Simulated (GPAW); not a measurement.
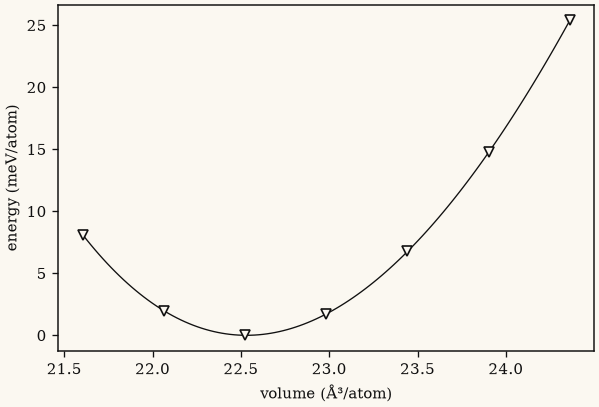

The plot gives the computed energy against volume for BaZn₂As₂, space group I4/mmm (No. 139).

Structure:
```xyz
5
Lattice="-2.0538 2.0538 6.8110 2.0538 -2.0538 6.8110 2.0538 2.0538 -6.8110" Properties=species:S:1:pos:R:3 pbc="T T T"
Ba    0.0000    0.0000    0.0000
As    0.0000    0.0000    4.9228
As    0.0000    0.0000    8.6991
Zn    2.0538    0.0000    3.4055
Zn    0.0000    2.0538    3.4055
```

Method: PAW DFT in plane waves, on a grid or in atomic orbitals, no spin polarisation; energies at scaled volumes of the given cell, shape and fractions fixed, counted from the fit's minimum, third-order Birch-Murnaghan fit (GPAW 26.7.0). Level: PBEsol.

- k mesh: 9×9×9
- occupations: Fermi–Dirac
- smearing width: 0.05 eV
- potentials: PAW data sets made by gpaw setup for the functional
- wave cutoff: 600 eV
- program settings: basis pw

From this curve and the settings, what does the calculation give for the pressure at the same points?

The pressure falls from 2.90 GPa at volume 21.60 Å³/atom to −4.15 GPa at 24.36 Å³/atom, and changes sign near 22.53 Å³/atom.

```csv
volume (Å³/atom),pressure (GPa)
21.60,2.90
22.06,1.37
22.52,0.01
22.98,-1.21
23.44,-2.30
23.90,-3.28
24.36,-4.15
```

Caveats: shape and atomic fractions are frozen while scaling, which makes layered, chain and framework solids too stiff.

The PBEsol equation of state behind this (5 atoms in its input) took 13 min on 4 MPI ranks of Arm Neoverse V2. The host was shared with other jobs, which can slow a run.
